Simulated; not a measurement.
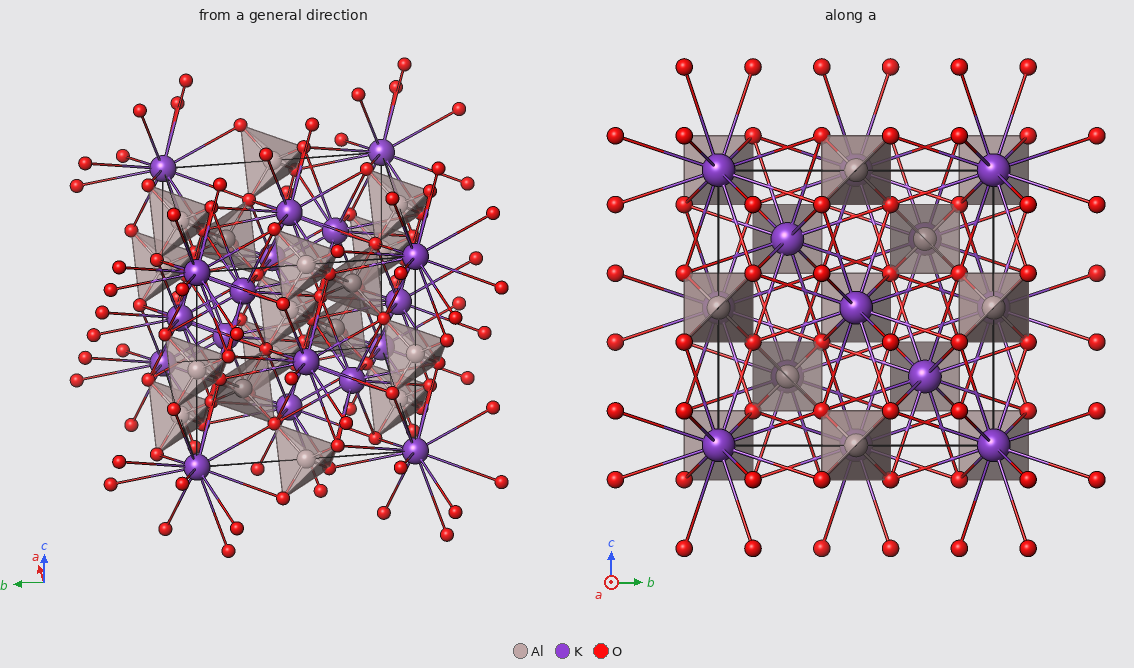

Structure drawing (polyhedral), viewed from a general direction and along the a axis. The frame is the conventional unit cell; atoms at its boundary are shown with their periodic copies. Some neighbours outside the box are added.

Cell parameters: a = 7.91 Å, b = 7.91 Å, c = 7.91 Å, α = 90.00°, β = 90.00°, γ = 90.00°.

The composition is KAlO2.

### What are the crystal system and the lattice centring?

Face-centred cubic.

### What lies around K?

Twelve O at about 3.3 Å.

### To which atoms is each O bonded?

Six K and two Al in a distorted cubic arrangement (about 3.3 Å to K, 1.7 Å to Al).

### How do the bonded atoms link up through the crystal?

The bonds build a three-dimensional framework.

Shown is a measured structure from the Crystallography Open Database, scaled to 103.1 % of the listed volume, as it stood before any relaxation. It went into a calculation with the program.

At this level of theory the cell isn't at rest (compressed, at 6 GPa), so its distances can differ from those at equilibrium, the more so the softer the solid.

The run behind this (8 atoms in its input) took 57 s (wall time) on one thread (processor not recorded). The program was a development build.
